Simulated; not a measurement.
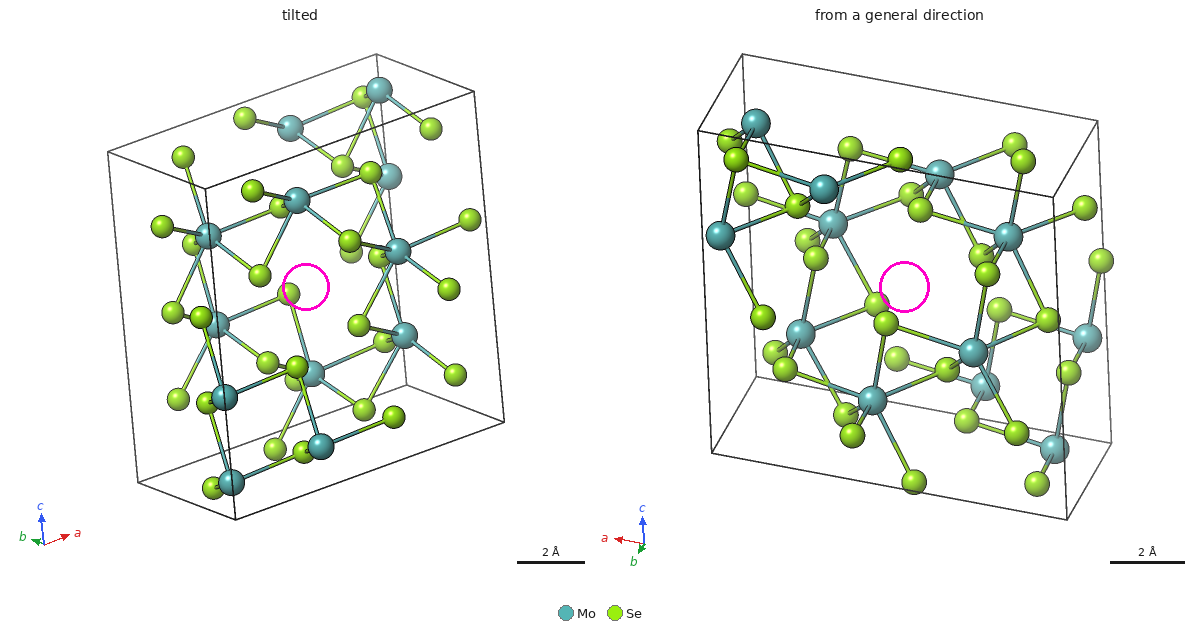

The figure gives a ball-and-stick picture of the atoms, viewed slightly off an axis and from a general direction. The supercell is drawn as a box. The host is MoSe2, in a cell of 39 sites, and the cell carries a charge of -3. A ring marks the defect's site.

### Name the defect and give its surroundings.

A molybdenum vacancy. Around the empty site lie six Se at about 2.6 Å.

Setup: DFT PBE, scalar-relativistic, plane waves, PAW; plane-wave cutoff 420 eV, Brillouin-zone sampling on a 2×2×2 mesh, Gaussian smearing of 0.01 eV, collinear spins.

### Is there a net spin in the supercell?

Yes, a net moment of 3.0 μB per cell in this solution.

The atoms were relaxed in the host's cell with DFT PBE, scalar-relativistic, plane waves, PAW.

The PBE relaxation behind this (38 atoms in its input) took 4.2 min on 4 threads of Intel Xeon 6975P-C (Granite Rapids), with a peak memory of 5.8 GiB. The machine was shared, so the time is rough. The program was a development build.
